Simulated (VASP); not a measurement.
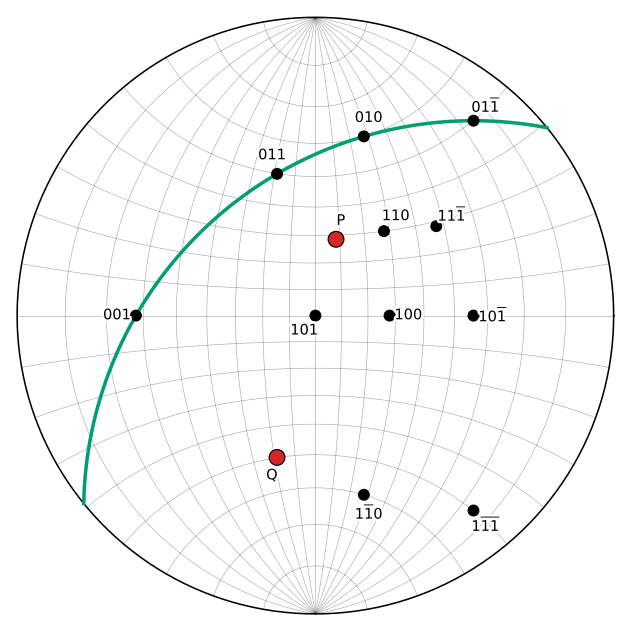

Crystal: ScTe, an entry of the Crystallography Open Database, as set up for an electronic-structure calculation. Stereographic projection of plane normals (upper hemisphere) centred on (1 0 1). All values are computed from the atomic coordinates in the standard setting (tolerance 0.002 Å).

a = 4.122 Å, b = 4.122 Å, c = 6.735 Å, α = 90.00°, β = 90.00°, γ = 120.00°.

Q: Index the poles marked P, Q.

A: P is (1 1 1), in four indices (1 1 −2 1), 29.7° from the centre; Q is (1 −1 1), in four indices (1 −1 0 1), 52.4° from the centre.

Q: Which zone does the coloured great circle trace?

A: The zone [1 0 0]: its poles satisfy h = 0.

Q: What is the angle between the normals of (1 −1 −1) and (1 0 1), and what are their d_hkl = 1/|g|?

A: 80.2°; d = 3.154 Å and 3.154 Å.

The PBE single point behind this (4 atoms in its input) took 58 s of wall time on one MPI rank of AMD EPYC 9R45 (Zen 5). The command was `mpirun -np 1 vasp_std > vasp.out`. The host was shared with other jobs.
